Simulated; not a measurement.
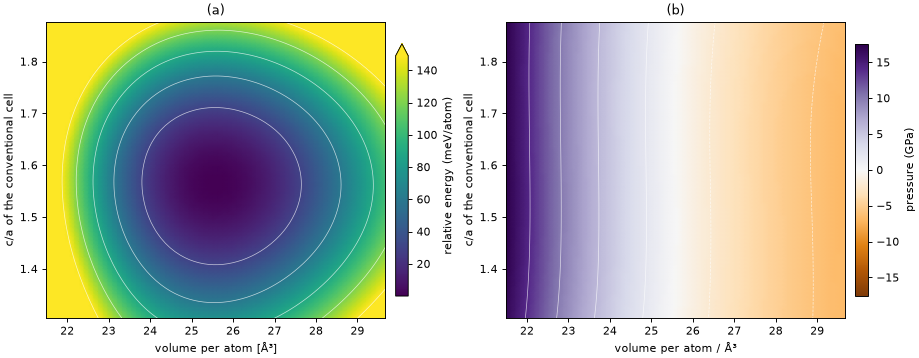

SnSe2 (P-3m1, No. 164; 3 atoms in the cell). The energy is mapped over volume and the cell's shape. First axis: volume per atom. Second axis: c/a of the conventional cell. Nothing is relaxed (fractional coordinates fixed). The scan uses a 7 × 7 grid. Points are written as (first, second). All energies are given in meV/atom relative to the lowest grid point. The band gap closes in part of the range. Theory: DFT PBE+D3(BJ), scalar-relativistic, plane waves, PAW. Settings: cutoff 420 eV, k-mesh 12×12×6 in the order of the run's cell vectors, gaussian smearing 0.03 eV, no spin polarisation.

Panel (a) is the energy and panel (b) the computed pressure on the same grid.

In the figure: a smooth colour map with a few white contour lines, one colour for all values above the top of the scale. Between grid points the surface is interpolated.

**How does the pressure vary over the map, and what is it at the lowest grid point?**

It runs from −6.9 GPa at (29.68 Å³, 1.663) to 17.6 GPa at (21.49 Å³, 1.565). At the lowest grid point, (25.58 Å³, 1.565), it is 0.0 GPa. The pressure is minus the slope of the energy with volume, so it vanishes at the true minimum, which need not be a grid point.

Run time: the run behind this (3 atoms in its input) took 4.7 min (wall time) on one thread of Intel Xeon 6975P-C (Granite Rapids). The command was `dft run input.yaml --threads 1 --pin off --max-ram 2048MiB --backend cpu --events-out ev --progress --plain --runs-dir out`. The host was shared with other jobs. The program was a development build.
